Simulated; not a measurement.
## Rb2S3: band-structure calculation

- system: Rb2S3 (Cmc2₁, 10 atoms in the cell)
- method: DFT, r2SCAN+rVV10, plane waves, PAW, no spin polarisation

The structure derives from a Materials Project entry. The geometry comes from this level: r2scan-rvv10. Figures and captions count atoms from 1; the log counts them from 0 in places.

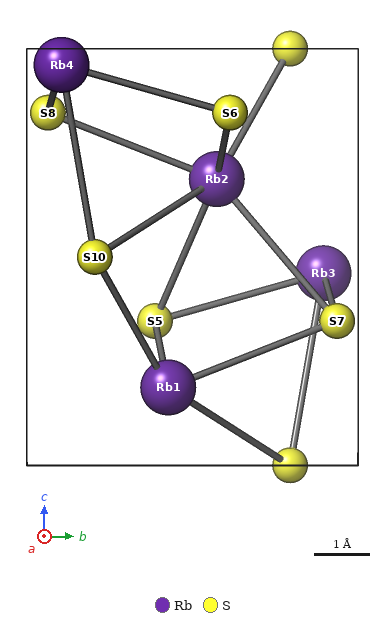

*The structure (ball-and-stick view of the cell of the calculation, along the a axis; atoms are numbered from 1 in the order of the input).*

## The input
```yaml
crystal:
  lattice:
    - [3.7226917809, -5.1944638248, 0.0]
    - [3.7226917809, 5.1944638248, 0.0]
    - [0.0, 0.0, 7.6162533924]
  atoms:
    - { symbol: Rb, position: [0.5732627102, 0.4267372898, 0.1872953957] }
    - { symbol: Rb, position: [0.4267372898, 0.5732627102, 0.6872953957] }
    - { symbol: Rb, position: [0.104439903, 0.895560097, 0.461384293] }
    - { symbol: Rb, position: [0.895560097, 0.104439903, 0.961384293] }
    - { symbol: S, position: [0.0632484576, 0.3866557011, 0.3467532638] }
    - { symbol: S, position: [0.9367515424, 0.6133442989, 0.8467532638] }
    - { symbol: S, position: [0.6133442989, 0.9367515424, 0.3467532638] }
    - { symbol: S, position: [0.3866557011, 0.0632484576, 0.8467532638] }
    - { symbol: S, position: [0.2051222269, 0.7948777731, 1.0004137838] }
    - { symbol: S, position: [0.7948777731, 0.2051222269, 0.5004137838] }
kpoints:
  mp_grid: { grid: [6, 6, 4] }
  band_path:
    path:
      - [0.0, 0.0, 0.0]
      - [0.5, -0.5, 0.0]
      - [0.6215977254, -0.3784022746, 0.0]
      - [0.3784022746, 0.3784022746, 0.0]
      - [0.0, 0.0, -0.5]
      - [0.3784022746, 0.3784022746, -0.5]
      - [0.6215977254, -0.3784022746, -0.5]
      - [0.5, -0.5, -0.5]
      - [0.5, 0.0, 0.0]
    npoints: 1
hamiltonian:
  xc: r2scan
  dispersion: rvv10
scf:
  occupations: { method: fermi_dirac, width: 0.03 }
  n_extra_bands: 6
output:
  forces: true
  stress: true
  eigenvalues: true
```

Launch command:
```bash
dft run input.yaml --threads 4 --pin off --max-ram 4608MiB --backend cpu --events-out ev --progress --plain --runs-dir out
```

## Output
```
scf.n_extra_bands = 6 over 36 filled bands (N_el = 72.0): the run solves 42 bands
Engine: dft, aarch64-unknown-linux-gnu
Pseudopotentials: kind: paw
Pseudopotential: Rb, paw, valence charge 9, recommended cutoff 500 eV (meta_gga), Rb.paw
Pseudopotential: S, paw, valence charge 6, recommended cutoff 500 eV (meta_gga), S.paw
Functional definition: r2SCAN+rVV10
  parameter k0 = 0.174
  parameter k1 = 0.065
  parameter a1 = 4.9479
  exchange = r2scan_x(k0 = k0, k1 = k1, a1 = a1)
  correlation = r2scan_c + rvv10(11.95, 0.0093)
Crystal: 10 atoms, lattice volume = 294.557 Å³
Basis set: ecut = 500 eV, 7505 PW (Γ), exchange–correlation on 216×216×256 points (64 copies of the dense FFT grid, shifted against one another)
Bands: 42, of which v1, the nominal top of the filled ones, is band 36 counted from 1 (35 counted from 0)
Symmetry: 4 space group operations
Space group: Cmc21 (ITA 36), of the structure as read, at distance tolerance 6.7e-5 Å
k-points: 39 of 144 (time reversal used)
Non-local potential: Rb, projectors of the file, l = 0: 3, l = 1: 2, l = 2: 2
Non-local potential: S, projectors of the file, l = 0: 2, l = 1: 2, l = 2: 2
PAW form: soft (Blöchl's): semilocal exchange-correlation on the pseudo side does not see the compensation charge
rVV10 density: all electrons in the spheres
PAW frozen core: Rb, regenerated for the run's functional (the file was generated under x = pbe(κ = 0.804, μ = 0.2195149727645171), c = pbe(β = 0.06672455060314922))
PAW frozen core: S, regenerated for the run's functional (the file was generated under x = pbe(κ = 0.804, μ = 0.2195149727645171), c = pbe(β = 0.06672455060314922))
PAW one-centre angular grid: Rb, 302 points (default); XC on 160 Gauss nodes
PAW one-centre angular grid: S, 302 points (default); XC on 160 Gauss nodes
Initial density: superposition of atomic densities (neutral atoms: chi_scale 0, normalization atom), corrected by the library's trained network
Initial wavefunctions: pseudopotential atomic-orbital guess
Functional: x = r2scan, c = r2scan + rvv10(b = 11.95, C = 0.0093); τ floored in thin density (d = 2e-4 eV/Å³)
SCF iter   1: F=—  HF=-18546.992802 eV  |F-HF|=—  |Δ(HF+E_count)|=         —  Δρ=4.81e-3  dr2=6.07e-2  dr2_τ=6.69e-2  ethr=1.77e-3  ⟨swp⟩=8.9  Hψ=8018  notcnv=0  defer=1
preconditioner: auto → Resta (q_TF=auto, 2.157 Å⁻¹)  ε∞=3.4  [insulator: Δε(μ)=1.566 eV  Ē_g=11.165 eV  σ=0.030 eV  W_gap=1.00  n_scr=48 (ndim 8)  ℏωp=17.3 eV  f_vac=0.020  D(μ)=0.00/eV (n_scr^D=0)  ε∞_Penn≈3.4]
SCF iter   2: F=—  HF=-18547.074457 eV  |F-HF|=—  |Δ(HF+E_count)|=   8.17e-2  Δρ=2.37e-3  dr2=9.18e-3  dr2_τ=7.35e-4  ethr=8.44e-5  ⟨swp⟩=3.0  Hψ=3517  notcnv=0  defer=70
SCF iter   3: F=—  HF=-18547.072867 eV  |F-HF|=—  |Δ(HF+E_count)|=   1.59e-3  Δρ=5.39e-4  dr2=4.02e-4  dr2_τ=4.75e-5  ethr=1.28e-5  ⟨swp⟩=3.0  Hψ=3049  notcnv=0  defer=70
SCF iter   4: F=—  HF=-18547.072952 eV  |F-HF|=—  |Δ(HF+E_count)|=   8.48e-5  Δρ=8.73e-5  dr2=2.68e-5  dr2_τ=3.20e-6  ethr=5.59e-7  ⟨swp⟩=2.4  Hψ=2410  notcnv=0  defer=70
SCF iter   5: F=—  HF=-18547.072864 eV  |F-HF|=—  |Δ(HF+E_count)|=   8.83e-5  Δρ=2.39e-5  dr2=2.02e-6  dr2_τ=2.81e-7  ethr=3.72e-8  ⟨swp⟩=2.0  Hψ=2577  notcnv=0  defer=70
SCF iter   6: F=-18547.072865 eV  HF=-18547.072865 eV  |F-HF|=7.45e-8  |Δ(HF+E_count)|=   9.66e-7  Δρ=5.70e-6  dr2=8.10e-8  dr2_τ=9.40e-9  ethr=1.39e-10  ⟨swp⟩=10.4  Hψ=9279  notcnv=0
SCF 1 converged in 6 iterations: F = -18547.072865 eV  dr2 = 8.10e-8
  greatest PAW one-centre occupation: 0.974 electrons in one spin orbital (limit 2), on the Rb atom at site 3 (counted from 0), in its partial waves of l = 0
NSCF: frozen V_eff on 9 k-points
SCF converged after 6 iterations
Free energy (F): -18547.072865 eV
Harris-Foulkes:  -18547.072865 eV  (|F-HF|=7.45e-8)
Internal energy: -18547.072865 eV  (E = F + TS)
E sigma→0 (E₀):  -18547.072865 eV
Fermi energy:    5.286008 eV
--- Per-component energies (eV) ---
  E_band       = -388.899144
  E_kinetic    = 1414.513088
  E_local      = -2937.669445  (includes V_loc(G=0)·N_el)
  E_nonlocal   = 858.048721
  E_hartree    = 784.485097
  E_xc         = -1041.629752
  E_vxc        = -1173.023955  (∫ρ·V_xc dr)
  E_paw        = -14195.585969  (= ΣΔE_a)
  E_vpaw       = -180.063713  (= ΣTr[D̂ρ^β])
  E_aug_tail   = 0.000004  (compensation charges beyond the density's cutoff)
  E_vtau       = 60.323069  (kinetic-family band-sum trace: ∫τ·v_τ [+ j·A + Jᵃ·Aᵃ] dr)
  E_ewald      = -3427.988299
  E_core_change = -1.246310  (= ΣΔE_core)
  E_smearing   = -0.000000  (= −TS)
  E_closure    = 0.000000  (closes the sum)
  Σ components = -18547.072865   (vs F -18547.072865, Δ=0.00e0)
--- Forces (eV/Å), atoms counted from 1 ---
  atom   1  Rb     0.00000000    -0.00066351     0.00103173
  atom   2  Rb     0.00000000     0.00066351     0.00103173
  atom   3  Rb     0.00000000     0.00497750     0.00159154
  atom   4  Rb     0.00000000    -0.00497750     0.00159154
  atom   5  S     -0.00387491    -0.00018638     0.00007767
  atom   6  S      0.00387491     0.00018638     0.00007767
  atom   7  S      0.00387491    -0.00018638     0.00007767
  atom   8  S     -0.00387491     0.00018638     0.00007767
  atom   9  S      0.00000000     0.00323674    -0.00285024
  atom  10  S      0.00000000    -0.00323674    -0.00285024
  max |Σ_I F_I| component: 1.43e-4 eV/Å
--- Stress (GPa, compression-positive) ---
       -0.003095       0.000000       0.000000
        0.000000      -0.000078       0.000000
        0.000000       0.000000      -0.004284
  P = ⅓ Tr σ = -0.0025 GPa (-0.025 kbar)
--- Band table (eV; the first three rows and the last of 39) ---
  k-point 0: bands = ["-23.1468", "-23.1242", "-22.6164", "-22.6062", "-11.5411", "-11.4672", "-8.4146", "-8.2870", "-7.0021", "-6.8117", "-6.7785", "-6.7322", "-6.6617", "-6.6341", "-6.5916", "-6.3024", "-6.2382", "-6.2197", "-6.2186", "-6.1501", "-5.3649", "-5.3627", "-0.8384", "-0.4462", "-0.3245", "0.2244", "0.6761", "0.7921", "2.7362", "2.7561", "2.7625", "2.7796", "3.3600", "3.4010", "4.1862", "4.2468", "6.2789", "7.2202", "7.4263", "7.8872", "8.6433", "9.1815"]
  k-point 1: bands = ["-23.1435", "-23.1275", "-22.6149", "-22.6077", "-11.5325", "-11.4804", "-8.3948", "-8.3043", "-6.9681", "-6.8378", "-6.7598", "-6.7306", "-6.6807", "-6.6581", "-6.5081", "-6.2948", "-6.2324", "-6.2299", "-6.2158", "-6.1705", "-5.4084", "-5.3891", "-0.7602", "-0.3969", "-0.3537", "0.1226", "0.6698", "0.7534", "2.7236", "2.7609", "2.7660", "2.7769", "3.3713", "3.4054", "4.2310", "4.2957", "6.4430", "7.1471", "7.4953", "8.0561", "8.3438", "8.8769"]
  k-point 2: bands = ["-23.1355", "-23.1355", "-22.6113", "-22.6113", "-11.5088", "-11.5088", "-8.3482", "-8.3482", "-6.9014", "-6.9014", "-6.7141", "-6.7141", "-6.7075", "-6.7075", "-6.3288", "-6.3288", "-6.2482", "-6.2482", "-6.2175", "-6.2175", "-5.4322", "-5.4322", "-0.5757", "-0.5757", "-0.1200", "-0.1200", "0.6877", "0.6877", "2.7444", "2.7444", "2.7701", "2.7701", "3.3958", "3.3958", "4.3062", "4.3062", "6.8285", "6.8285", "7.8100", "7.8100", "8.4723", "8.4723"]
  k-point 38: bands = ["-23.1348", "-23.1348", "-22.6112", "-22.6112", "-11.5401", "-11.5401", "-8.4620", "-8.4620", "-6.9321", "-6.9321", "-6.7281", "-6.7281", "-6.6114", "-6.6114", "-6.2514", "-6.2514", "-6.1660", "-6.1660", "-6.1254", "-6.1254", "-5.4028", "-5.4028", "-0.5659", "-0.5659", "-0.1894", "-0.1894", "0.4748", "0.4748", "2.6485", "2.6485", "2.7517", "2.7517", "3.3487", "3.3487", "4.2754", "4.2754", "6.7991", "6.7991", "7.8906", "7.8906", "8.7038", "8.7038"]
```

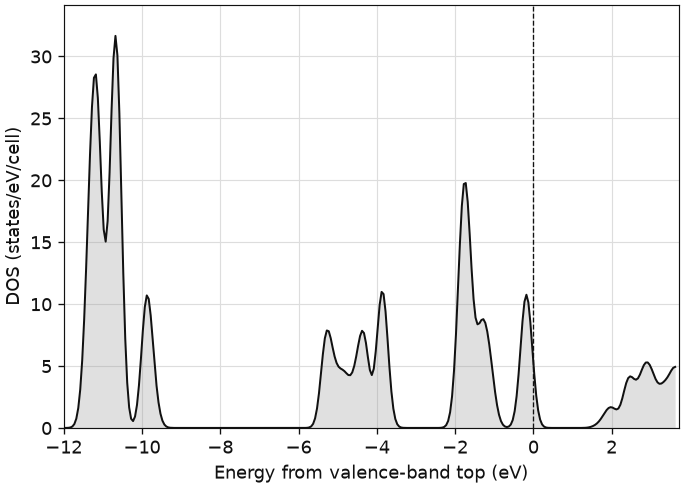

*Density of states (the curve is built from the levels of the k mesh with Gaussians 0.3 eV wide, which also blur the band edges), with energies from the valence-band top.*

There is a gap of 1.58 eV on the k-point mesh. Small ripples come from the finite k-point mesh.

## Results in brief

| quantity | value |
| --- | --- |
| outcome | converged |
| space group (tolerance 0.01 Å) | Cmc2₁ (36) |
| electrons treated | 72 |
| free energy | −18547.0729 eV |
| Fermi energy | 5.286 eV |
| gap on the k-point mesh | 1.58 eV |
| pressure | 0.00 GPa |
| largest force (length of the vector) | 0.005 eV/Å |
| hardware | 4 threads of Arm Neoverse V2, 24 GiB of memory available, shared host |
| wall time | 32 s (CPU time 2.1 min) |
| peak memory | 1.4 GiB |
